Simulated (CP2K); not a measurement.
# Si (Cmce) in CP2K: band structure with LDA

Aim: the band structure of Si with LDA.

Program: CP2K 2026.2. These are calculated values, not measurements. Logs are shortened: lines on timing, memory, paths and dates and some standing lists are left out, and cuts for length are marked.

## Step 1: The structure

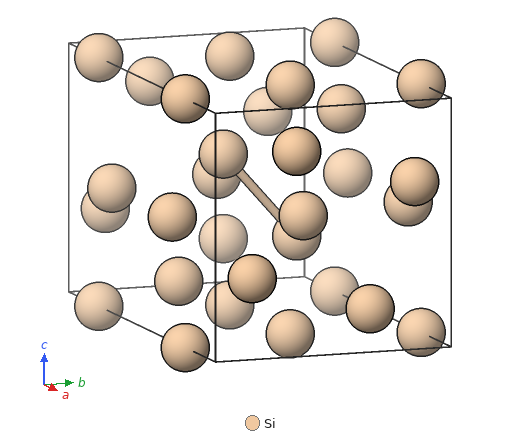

The structure, seen slightly off an axis (silicon light orange).

This isn't the form of Si at room conditions, which is diamond.

## Step 2: Band structure, LDA

Input file si_bands.inp:

```
&GLOBAL
  PROJECT si_bands
  RUN_TYPE ENERGY_FORCE
  PRINT_LEVEL LOW
&END GLOBAL
&FORCE_EVAL
  METHOD QS
  STRESS_TENSOR ANALYTICAL
  &DFT
    BASIS_SET_FILE_NAME BASIS_MOLOPT_UZH
    POTENTIAL_FILE_NAME GTH_POTENTIALS
    &MGRID
      CUTOFF 450
      REL_CUTOFF 60
      NGRIDS 4
    &END MGRID
    &QS
      METHOD GPW
      EPS_DEFAULT 1.0E-9
    &END QS
    &KPOINTS
      SCHEME MONKHORST-PACK 6 6 5
      GAMMA_CENTERED T
      SYMMETRY T
      SYMMETRY_BACKEND SPGLIB
    &END KPOINTS
    &SCF
      SCF_GUESS ATOMIC
      EPS_SCF 1.0E-6
      MAX_SCF 100
      ADDED_MOS 22
      CHOLESKY OFF
      EPS_EIGVAL 1.0E-7
      &DIAGONALIZATION ON
        ALGORITHM STANDARD
      &END DIAGONALIZATION
      &MIXING ON
        METHOD BROYDEN_MIXING
        ALPHA 0.4
        BETA 1.5
        NBUFFER 8
      &END MIXING
      &SMEAR ON
        METHOD FERMI_DIRAC
        ELECTRONIC_TEMPERATURE 116.05
      &END SMEAR
    &END SCF
    &XC
      &XC_FUNCTIONAL
        &LDA_X
        &END LDA_X
        &LDA_C_PW
        &END LDA_C_PW
      &END XC_FUNCTIONAL
    &END XC
    &PRINT
      &KPOINTS ON
      &END KPOINTS
      &MULLIKEN ON
      &END MULLIKEN
      &MO ON
        ENERGIES T
        OCCUPATION_NUMBERS T
        &EACH
          QS_SCF 0
        &END EACH
        ADD_LAST NUMERIC
      &END MO
      &BAND_STRUCTURE
        FILE_NAME bands.bs
        ADDED_MOS 6
        &KPOINT_SET
          UNITS B_VECTOR
          NPOINTS 6
          SPECIAL_POINT GAMMA 0.00000000 0.00000000 0.00000000
          SPECIAL_POINT X 0.33675302 -0.33675302 0.00000000
          SPECIAL_POINT S 0.00000000 -0.50000000 0.00000000
          SPECIAL_POINT R 0.00000000 -0.50000000 -0.50000000
          SPECIAL_POINT A 0.33675302 -0.33675302 -0.50000000
          SPECIAL_POINT Z 0.00000000 0.00000000 -0.50000000
          SPECIAL_POINT GAMMA 0.00000000 0.00000000 0.00000000
          SPECIAL_POINT Y -0.50000000 -0.50000000 0.00000000
          SPECIAL_POINT X1 -0.33675302 -0.66324698 0.00000000
          SPECIAL_POINT A1 -0.33675302 -0.66324698 -0.50000000
          SPECIAL_POINT T -0.50000000 -0.50000000 -0.50000000
          SPECIAL_POINT Y -0.50000000 -0.50000000 0.00000000
        &END KPOINT_SET
        &KPOINT_SET
          UNITS B_VECTOR
          NPOINTS 6
          SPECIAL_POINT Z 0.00000000 0.00000000 -0.50000000
          SPECIAL_POINT T -0.50000000 -0.50000000 -0.50000000
        &END KPOINT_SET
      &END BAND_STRUCTURE
    &END PRINT
  &END DFT
  &SUBSYS
    &CELL
      ABC 5.0779198146 5.0779198146 5.1830670000
      ALPHA_BETA_GAMMA 90.0000000000 90.0000000000 61.0027471589
      PERIODIC XYZ
    &END CELL
    &COORD
      Si  5.9885365744 3.5277110073 0.0000000000
      Si  2.2187709522 1.3070276208 2.5915335000
      Si  1.5509946699 0.9136557657 0.0000000000
      Si  5.3207602921 3.1343391522 2.5915335000
      Si  2.8687613406 3.7502012758 3.4940609567
      Si  4.6707699037 0.6911654972 1.6890060433
      Si  3.3626157113 2.9118488837 0.9025274567
      Si  4.1769155330 1.5295178893 4.2805395433
    &END COORD
    &KIND Si
      BASIS_SET TZVP-MOLOPT-PBE-GTH-q4
      POTENTIAL GTH-PADE-q4
    &END KIND
    &PRINT
      &ATOMIC_COORDINATES ON
      &END ATOMIC_COORDINATES
      &CELL ON
      &END CELL
    &END PRINT
  &END SUBSYS
  &PRINT
    &FORCES ON
    &END FORCES
    &STRESS_TENSOR ON
    &END STRESS_TENSOR
  &END PRINT
&END FORCE_EVAL
```

Potentials or basis: GTH_POTENTIALS Si GTH-PADE-q4; TZVP-MOLOPT-PBE-GTH basis.

The run is started by

```bash
$ OMP_NUM_THREADS=1 mpirun -n 3 cp2k.psmp -i si_bands.inp -o si_bands.out
```

si_bands.out:

```text

 CP2K| version string:                                       CP2K version 2026.2
 CP2K| Input file name                                              si_bands.inp

 GLOBAL| Force Environment number                                              1
 GLOBAL| Basis set file name                                    BASIS_MOLOPT_UZH
 GLOBAL| Potential file name                                      GTH_POTENTIALS
 GLOBAL| MM Potential file name                                     MM_POTENTIAL
 GLOBAL| Coordinate file name                                      __STD_INPUT__
 GLOBAL| Method name                                                        CP2K
 GLOBAL| Project name                                                   si_bands
 GLOBAL| Run type                                                   ENERGY_FORCE
 GLOBAL| FFT library                                                       FFTW3
 GLOBAL| Diagonalization library                                       ScaLAPACK
 GLOBAL| Cholesky decomposition library                                ScaLAPACK
 GLOBAL| DGEMM library                                                      BLAS
 GLOBAL| Direct generalized diagonalization requested                          F
 GLOBAL| Matrix multiplication library                                 ScaLAPACK
 GLOBAL| Global print level                                                  LOW
 GLOBAL| Total number of message passing processes                             3
 GLOBAL| Number of threads for this process                                    1
 GLOBAL| CPU model name                                                  UNKNOWN

 CELL| Volume [angstrom^3]:                                           116.893214
 CELL| Vector a [angstrom]:       5.078     0.000     0.000   |a| =     5.077920
 CELL| Vector b [angstrom]:       2.462     4.441     0.000   |b| =     5.077920
 CELL| Vector c [angstrom]:       0.000     0.000     5.183   |c| =     5.183067
 CELL| Angle (b,c), alpha [degree]:                                    90.000000
 CELL| Angle (a,c), beta  [degree]:                                    90.000000
 CELL| Angle (a,b), gamma [degree]:                                    61.002747
 CELL| Numerically orthorhombic:                                              NO
 CELL| Periodicity                                                           XYZ

 CELL_REF| Volume [angstrom^3]:                                       116.893214
 CELL_REF| Vector a [angstrom     5.078     0.000     0.000   |a| =     5.077920
 CELL_REF| Vector b [angstrom     2.462     4.441     0.000   |b| =     5.077920
 CELL_REF| Vector c [angstrom     0.000     0.000     5.183   |c| =     5.183067
 CELL_REF| Angle (b,c), alpha [degree]:                                90.000000
 CELL_REF| Angle (a,c), beta  [degree]:                                90.000000
 CELL_REF| Angle (a,b), gamma [degree]:                                61.002747
 CELL_REF| Numerically orthorhombic:                                          NO
 CELL_REF| Periodicity                                                       XYZ
[... 9 lines left out ...]
 TOTAL NUMBERS AND MAXIMUM NUMBERS

  Total number of            - Atomic kinds:                                   1
                             - Atoms:                                          8
                             - Shell sets:                                     8
                             - Shells:                                        56
                             - Primitive Cartesian functions:                 32
                             - Cartesian basis functions:                    144
                             - Spherical basis functions:                    136

  Maximum angular momentum of- Orbital basis functions:                        2
                             - Local part of the GTH pseudopotential:          0
                             - Non-local part of the GTH pseudopotential:      2

 MODULE QUICKSTEP: ATOMIC COORDINATES IN ANGSTROM

   Atom Kind Element         X             Y             Z       Z(eff)     Mass
      1    1 Si   14      5.988537      3.527711      0.000000   4.0000  28.0855
      2    1 Si   14      2.218771      1.307028      2.591534   4.0000  28.0855
      3    1 Si   14      1.550995      0.913656      0.000000   4.0000  28.0855
      4    1 Si   14      5.320760      3.134339      2.591534   4.0000  28.0855
      5    1 Si   14      2.868761      3.750201      3.494061   4.0000  28.0855
      6    1 Si   14      4.670770      0.691165      1.689006   4.0000  28.0855
      7    1 Si   14      3.362616      2.911849      0.902527   4.0000  28.0855
      8    1 Si   14      4.176916      1.529518      4.280540   4.0000  28.0855

 SCF PARAMETERS         Density guess:                                    ATOMIC
[... 87 lines left out ...]

  Step     Update method      Time    Convergence         Total energy    Change
  ------------------------------------------------------------------------------
     1 NoMix/Diag. 0.40E+00    2.4     1.03938148       -32.9691166287 -3.30E+01
     2 Broy./Diag. 0.40E+00    2.6     0.01525433       -32.4147949012  5.54E-01
     3 Broy./Diag. 0.40E+00    2.6     0.04544141       -31.7507488877  6.64E-01
     4 Broy./Diag. 0.40E+00    2.7     0.00559999       -31.6598311564  9.09E-02
     5 Broy./Diag. 0.40E+00    2.4     0.00762807       -31.6059564888  5.39E-02
     6 Broy./Diag. 0.40E+00    2.4     0.00018421       -31.6016953101  4.26E-03
     7 Broy./Diag. 0.40E+00    2.4     0.00014470       -31.6013071684  3.88E-04
     8 Broy./Diag. 0.40E+00    2.4     0.00000914       -31.6013288831 -2.17E-05
     9 Broy./Diag. 0.40E+00    2.4     0.00000502       -31.6014455387 -1.17E-04
    10 Broy./Diag. 0.40E+00    2.4     0.00000716       -31.6014821379 -3.66E-05
    11 Broy./Diag. 0.40E+00    2.4     0.00000221       -31.6014954772 -1.33E-05
    12 Broy./Diag. 0.40E+00    2.4     0.00000100       -31.6014978905 -2.41E-06

  *** SCF run converged in    12 steps ***

  Electronic density on regular grids:        -31.9999999996        0.0000000004
  Core density on regular grids:               31.9999999449       -0.0000000551
  Total charge density on r-space grids:       -0.0000000548
  Total charge density g-space grids:          -0.0000000548

  Overlap energy of the core charge distribution:               0.00000000000167
  Self energy of the core charge distribution:                -82.06393942512820
  Core Hamiltonian energy:                                     17.38218316058181
  Hartree energy:                                              42.88475175445676
  Exchange-correlation energy:                                 -9.80444876247313
  Electronic entropic energy:                                  -0.00004461813393
  Fermi energy:                                                 0.33311066093597

  Total energy:                                               -31.60149789054024
  Total energy (extrapolated to T->0):                        -31.60147558147328

 MO| EIGENVALUES AND OCCUPATION NUMBERS FOR K POINT 1
 MO|
 MO|  Index      Eigenvalue [a.u.]        Eigenvalue [eV]             Occupation
 MO|      1              -0.135472              -3.686377               2.000000
 MO|      2              -0.096412              -2.623508               2.000000
 MO|      3              -0.039879              -1.085173               2.000000
 MO|      4              -0.001636              -0.044514               2.000000
 MO|      5               0.024482               0.666177               2.000000
 MO|      6               0.049524               1.347614               2.000000
[... 563 lines left out ...]
 MO|     37               0.776632              21.133237               0.000000
 MO|     38               0.789208              21.475455               0.000000
 MO| Sum:                                                              30.000000
 MO| E(Fermi):            0.333111 a.u.          9.064402 eV

 !-----------------------------------------------------------------------------!
                     Mulliken Population Analysis

 #  Atom  Element  Kind  Atomic population                           Net charge
       1     Si       1          3.987020                              0.012980
       2     Si       1          3.987015                              0.012985
       3     Si       1          3.987023                              0.012977
       4     Si       1          3.987017                              0.012983
       5     Si       1          4.012981                             -0.012981
       6     Si       1          4.012981                             -0.012981
       7     Si       1          4.012981                             -0.012981
       8     Si       1          4.012981                             -0.012981
 # Total charge                             32.000000                 -0.000000

 !-----------------------------------------------------------------------------!

 KPOINTS| Band Structure Calculation
 KPOINTS| Number of k-point sets                                               2
 KPOINTS| Number of added MOs/bands                                            6
 KPOINTS| Number of k-points in set    1                                      67
 KPOINTS| In units of b-vector [2pi/Bohr]
 KPOINTS| Special point     1       GAMMA     0.000000     0.000000     0.000000
 KPOINTS| Special point     2           X     0.336753    -0.336753     0.000000
 KPOINTS| Special point     3           S     0.000000    -0.500000     0.000000
 KPOINTS| Special point     4           R     0.000000    -0.500000    -0.500000
 KPOINTS| Special point     5           A     0.336753    -0.336753    -0.500000
 KPOINTS| Special point     6           Z     0.000000     0.000000    -0.500000
 KPOINTS| Special point     7       GAMMA     0.000000     0.000000     0.000000
 KPOINTS| Special point     8           Y    -0.500000    -0.500000     0.000000
 KPOINTS| Special point     9          X1    -0.336753    -0.663247     0.000000
 KPOINTS| Special point    10          A1    -0.336753    -0.663247    -0.500000
 KPOINTS| Special point    11           T    -0.500000    -0.500000    -0.500000
 KPOINTS| Special point    12           Y    -0.500000    -0.500000     0.000000
 KPOINTS| Number of k-points in set    2                                       7
 KPOINTS| In units of b-vector [2pi/Bohr]
 KPOINTS| Special point     1           Z     0.000000     0.000000    -0.500000
 KPOINTS| Special point     2           T    -0.500000    -0.500000    -0.500000

 ENERGY| Total FORCE_EVAL ( QS ) energy [hartree]            -31.601498926054489

 FORCES| Atomic forces [hartree/bohr]
 FORCES|   Atom     x               y               z               |f|
 FORCES|      1 -1.21890285E-04 -7.16648680E-05  6.22396645E-08   1.41396955E-04
 FORCES|      2 -1.21938461E-04 -7.16877565E-05 -7.24968746E-08   1.41450090E-04
 FORCES|      3  1.21888710E-04  7.16185333E-05 -4.30662066E-08   1.41372111E-04
 FORCES|      4  1.21948399E-04  7.16199539E-05  5.56192149E-08   1.41424301E-04
 FORCES|      5 -9.33941468E-04  1.58578684E-03 -9.38709642E-05   1.84276377E-03
 FORCES|      6  9.33940012E-04 -1.58570313E-03  9.38509908E-05   1.84268998E-03
 FORCES|      7  9.33965000E-04 -1.58574418E-03 -9.38007817E-05   1.84273541E-03
 FORCES|      8 -9.33971907E-04  1.58577460E-03  9.38184592E-05   1.84276600E-03
 FORCES| Sum     8.72218964E-15  3.19397286E-14 -1.03129419E-13
 FORCES| Total atomic force                                       1.08313895E-13

 STRESS| Analytical stress tensor [bar]
 STRESS|                        x                   y                   z
 STRESS|      x       -4.50117937643E+04  -6.79444814661E+02  -1.25685284835E-02
 STRESS|      y       -6.79444814661E+02  -4.42538013274E+04   1.96425980508E-01
 STRESS|      z       -1.25685284835E-02   1.96425980508E-01  -3.31190605525E+04
 STRESS| 1/3 Trace                                            -4.07948852147E+04
 STRESS| Determinant                                          -6.59559908676E+13

 STRESS| Eigenvectors and eigenvalues of the analytical stress tensor [bar]
 STRESS|                        1                   2                   3
 STRESS| Eigenvalues  -4.54107971543E+04  -4.38547979409E+04  -3.31190605490E+04
 STRESS|      x           0.862305605475     -0.506388233239     -0.000002071887
 STRESS|      y           0.506388233192      0.862305605322      0.000017767249
 STRESS|      z          -0.000007210527     -0.000016369977      0.999999999840
```

Run time: 37 s. Hardware: 3 MPI ranks of Arm Neoverse V2, shared host.

Results:

* Free energy: -859.9205 eV
* Pressure: -4.1 GPa
* Largest force: 0.095 eV/Å
* Band gap on the k mesh: none (metal or under the smearing width)

Forces in eV/Å, atoms in the order of the input:
```
Si  -0.006 -0.004  0.000
Si  -0.006 -0.004  0.000
Si   0.006  0.004  0.000
Si   0.006  0.004  0.000
Si  -0.048  0.082 -0.005
Si   0.048 -0.082  0.005
Si   0.048 -0.082 -0.005
Si  -0.048  0.082  0.005
```

Levels at the corners of the path, in eV from the Fermi level:
```tsv
point	band 12	band 13	band 14	band 15	band 16	band 17	band 18	band 19	band 20	band 21
Γ	-2.40	-2.35	-2.35	-2.30	-1.92	-1.82	-1.78	-1.39	-1.22	1.17
X	-4.39	-0.61	-0.08	0.17	0.30	0.45	1.50	1.97	1.98	2.09
S	-3.25	-2.07	-2.07	-1.59	-1.59	1.43	1.43	2.78	2.78	3.00
R	-1.17	-0.89	-0.89	-0.57	-0.57	-0.51	-0.51	1.07	1.07	2.20
A	-3.22	-1.14	-1.14	0.03	0.03	0.37	0.37	2.72	2.72	2.92
Z	-5.33	-4.83	-4.83	-2.64	-2.64	3.60	3.60	3.62	3.62	3.95
Γ	-2.40	-2.35	-2.35	-2.30	-1.92	-1.82	-1.78	-1.39	-1.22	1.17
Y	-2.89	-2.06	-2.05	-1.35	-1.24	1.12	2.21	2.48	2.51	3.42
X1	-4.39	-0.61	-0.08	0.17	0.30	0.45	1.50	1.97	1.98	2.09
A1	-3.22	-1.14	-1.14	0.03	0.03	0.37	0.37	2.72	2.72	2.92
T	-1.12	-0.78	-0.78	-0.70	-0.70	-0.22	-0.22	0.92	0.92	2.27
Y	-2.89	-2.06	-2.05	-1.35	-1.24	1.12	2.21	2.48	2.51	3.42
Z	-5.33	-4.83	-4.83	-2.64	-2.64	3.60	3.60	3.62	3.62	3.95
T	-1.12	-0.78	-0.78	-0.70	-0.70	-0.22	-0.22	0.92	0.92	2.27
```

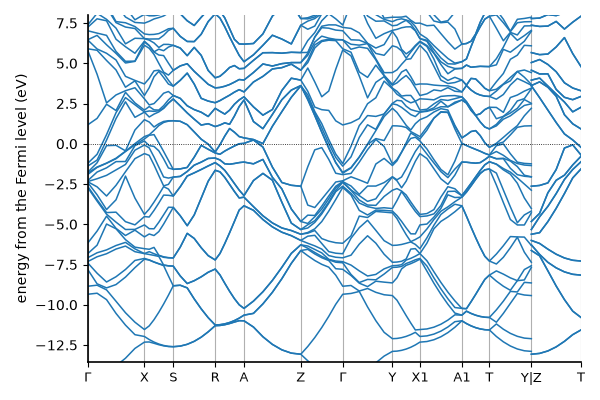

Bands along the path.

Caveat: the basis of atomic orbitals isn't converged, which shifts pressures, moduli and gaps.
